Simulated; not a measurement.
System: BN, space group Fmm2 (No. 42).

Input of the run:
```
crystal:
  lattice:
    - [0.0, 4.3064692998, 2.1754626848]
    - [1.2561058755, 0.0, 2.1754626848]
    - [1.2561058755, 4.3064692998, 0.0]
  atoms:
    - { symbol: B, position: [2.2954e-05, 2.2954e-05, 0.999977046] }
    - { symbol: "N", position: [0.666677036, 0.666677036, 0.333322964] }
basis:
  ecutwfc: 420
kpoints:
  mp_grid: { grid: [12, 12, 12] }
hamiltonian:
  xc: pbe
scf:
  occupations: { method: fixed }
output:
  eigenvalues: true
phonons:
  method: dfpt
  dielectric: true
  rigid_motions: translations
  eigenvectors: true
```

Run as:
```bash
dft run input.yaml --threads 1 --pin off --max-ram 3072MiB --backend cpu --events-out ev --progress --plain --runs-dir out
```

Computed with an electronic-structure code: harmonic phonon frequencies at the zone centre with atoms at rest in the given cell, without the long-range term of polar modes, the three translations left out, imaginary frequencies are negative; plane waves with PAW datasets, Γ-centred k mesh. Level: PBE, no spin polarisation.

- wave cutoff: 420 eV
- k mesh: 12×12×12
- occupations: fixed
- pressure: 0 GPa
- phonon method: linear response

What does the calculation give for the zone-centre optical phonon frequencies (the three acoustic modes are left out)?

No frequency is imaginary, so the structure is stable to these displacements (zone-boundary modes weren't tested here). The highest mode lies at 1342.3 cm⁻¹ (without the field of polar modes). The optical modes lie at 776.4, 1342.3, 1342.3 cm⁻¹.

| frequency (cm⁻¹) |
| --- |
| 776.4 |
| 1342.3 |
| 1342.3 |

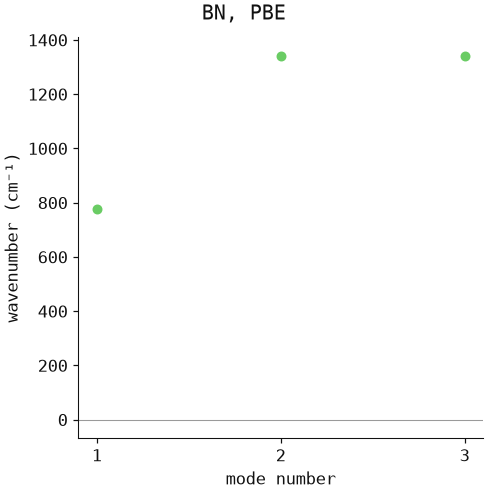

Caveats: symmetry narrowed by fft grid; weakly bound, no dispersion correction.

Run time: the PBE phonon run behind this needed 65 s of wall time on one thread of AMD EPYC 9R45 (Zen 5), with a peak memory of 0.89 GiB. The host was shared, so the time is rough. The program was a development build.
